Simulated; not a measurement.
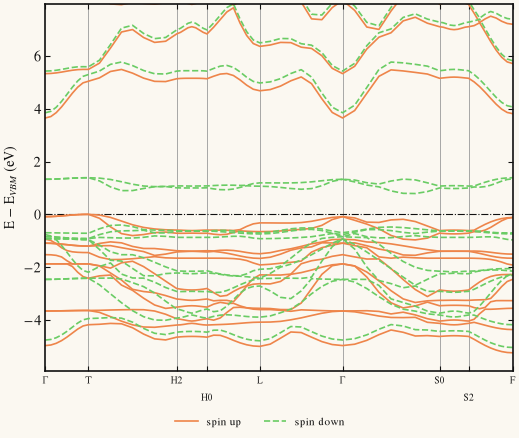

Band structure. Energies are counted from the top of the valence band. The path runs straight from each named point to the next.

Question: Which system does the plot belong to?
A. HfSiSe, space group P4/nmm, 6 atoms in the cell; PBE
B. HgTe, space group Fm-3m (No. 225), 2 atoms in the cell; PBE
C. NiBr2, space group R-3m, 3 atoms in the cell; PBE

Answer: C. The bands leave a gap. The gap along this path is 0.79 eV and indirect, from the valence-band top at T to the conduction-band bottom between Γ and S0; the smallest direct gap is 1.30 eV, between Γ and S0. The top filled level has spin up and the bottom empty one spin down. A rhombohedral lattice: the path Γ–T–H2–H0–L–Γ–S0–S2–F runs through the special points of its Brillouin zone.

Method: DFT, PBE, all-electron PAW with datasets made for the crystal, scalar-relativistic, spin-polarised, 12×12×12 k mesh, Fermi-Dirac smearing of 0.05 eV.

Gaps of Fe, Co and Ni magnets come out somewhat low on these PAW datasets. The atoms aren't at rest in this cell (largest force 0.4 eV/Å), so the relaxed material can differ.

Time and hardware: 3 timed runs behind this (inputs of 2 to 6 atoms) took 16 s to 2.5 min of wall time each, on 1 to 2 threads (processor not recorded). The program was a development build.
